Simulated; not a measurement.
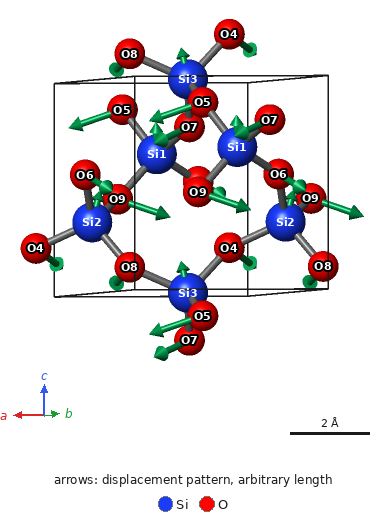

One vibrational mode of a crystal of SiO₂ at the zone centre. Displacements are drawn as green arrows; their common scale and sign are arbitrary. Style: ball-and-stick. Shown: the cell of the calculation, from a free direction.

Level of theory: DFT PBEsol, scalar-relativistic, plane waves, PAW. Settings: plane-wave cutoff 420 eV; k-point mesh 6 × 6 × 4; occupations gaussian; smearing width 0.05 eV; no spin polarisation.

Frequencies are those without the non-analytic (LO–TO) term.

Q: Give the symmetry, activity and frequency of this mode.

A: This is the A₂ mode at 340 cm⁻¹, optical level 5 of 16, counted from below, infrared-active by symmetry. It mainly bends the O–Si bonds; the kinetic energy is shared as O 89 %, Si 11 %.

The PBEsol phonon run behind this took 2 min of wall time on 2 threads of Arm Neoverse V1, with a peak memory of 0.5 GiB. The host was shared, so the time is rough. The program was a development build.
